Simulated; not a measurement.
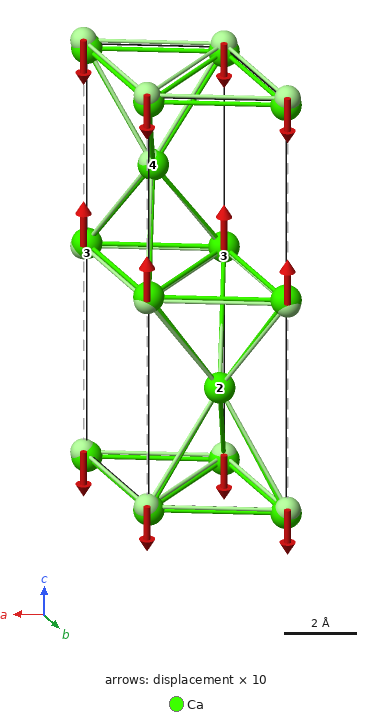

A symmetric starting cell of Ca, drawn pale, and a changed version of it, drawn solid. The red arrows show how the atoms are displaced (without the part that the change of the cell carries along), magnified 10 times. Besides, the cell is strained by −0.8 % along c and −2.3 % across it (volume −5.4 %). A ball-and-stick model of the cell of the calculation, seen from a free direction.

All numbers below come from DFT PBE, scalar-relativistic, plane waves, PAW. (plane-wave cutoff 420 eV; k-point mesh 12 × 12 × 4; occupations gaussian; smearing width 0.1 eV; no spin polarisation)

> How are the atoms displaced, and what does the calculation give?

Atoms are displaced by 0.14 Å relative to the cell. No relaxation follows. The starting cell wasn't computed here and needn't be at equilibrium, so the pressure needn't be due to the change alone. Some distances before and after: Ca–Ca 3.952 → 3.779 to 4.009 Å. The space group (tolerance 0.01 Å) goes from P6_3/mmc (No. 194) to P-6m2 (No. 187). The pressure is 0.5 GPa (not all of it need come from the change, since the unchanged cell can be under pressure at this level too). The largest forces, 0.29 eV/Å, act on 2 Ca atoms of the calculation's cell. The forces point straight back along the displacements (cosine −1.00).

Run time: the PBE single point behind this (4 atoms in its input) took 30 s of wall time on one thread (processor not recorded). The command was `dft run input.yaml --threads 1 --pin off --max-ram 1331MiB --backend cpu --events-out ev --progress --plain --runs-dir out`. The program was a development build.
